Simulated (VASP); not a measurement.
## Electronic structure of BeO in real space

```yaml
crystal:
  lattice:
    - [2.69400, 0.00000, 0.00000]
    - [-1.34700, 2.33307, 0.00000]
    - [0.00000, 0.00000, 4.39300]
  atoms:
    - { symbol: O, position: [0.66667, 0.33333, 0.37500] }
    - { symbol: O, position: [0.33333, 0.66667, 0.87500] }
    - { symbol: Be, position: [0.66667, 0.33333, 0.00000] }
    - { symbol: Be, position: [0.33333, 0.66667, 0.50000] }
```

Space group P6₃mc; computed pressure about 3 GPa in this cell.

Method: VASP Kohn-Sham DFT of a periodic cell, PBE, VASP PAW PBE potentials, gw, light (VASP 6.6.1).

The density is the valence pseudo-density of a PAW calculation; it isn't the true density close to the nuclei.

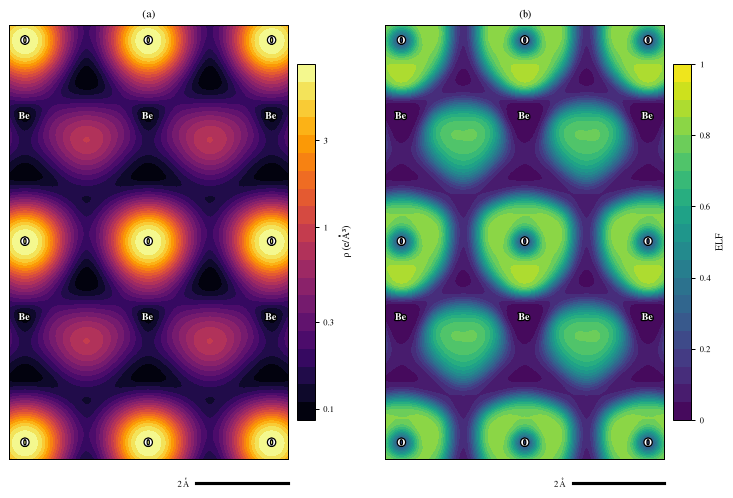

Figure 1. (a) valence electron density; (b) electron localisation function on the (100) plane of the conventional cell.

> Interpret the plot.

- Atoms in the plane: O and Be.
- Atoms just off the plane (O, 0.8 Å away and Be, 0.8 Å away) can leave unmarked features too.
- Be–O (1.65 Å): ρ is about 0.93 e/Å³ halfway; the ELF peaks at about 0.90 in the valence shell of O, 0.6 Å from its nucleus, and is about 0.85 at the midpoint.
- Between the atoms the lowest density in this plane is 0.09 e/Å³.

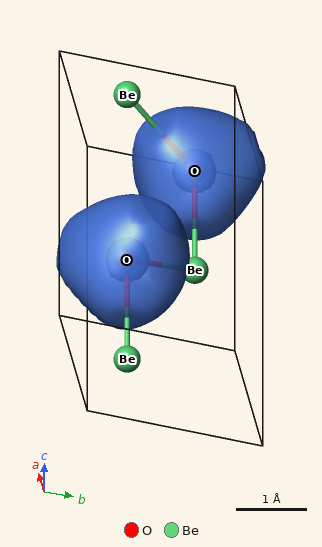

Figure 2. Isosurface of the electron localisation function at 0.65 (blue), seen at an oblique angle. Core shells and regions of very low density are left out. Sticks mark near contacts.

> Describe the localisation domains.

At this value the surface marks out two regions wrapped around O (the valence shell of each), counted in one cell of 4 atoms. Any copies at cell faces, edges or corners count once.

> Metal or insulator at this level of theory?

It is gapped, with a Kohn–Sham gap of 7.6 eV on the k-point mesh, an upper bound to the gap of this method.

The PBE single point behind this (4 atoms in its input) needed 8.9 s of wall time on one MPI rank of Intel Xeon Platinum 8488C (Sapphire Rapids). Launch command: `mpirun -np 1 vasp_std > vasp.out`. The host was shared with other jobs.
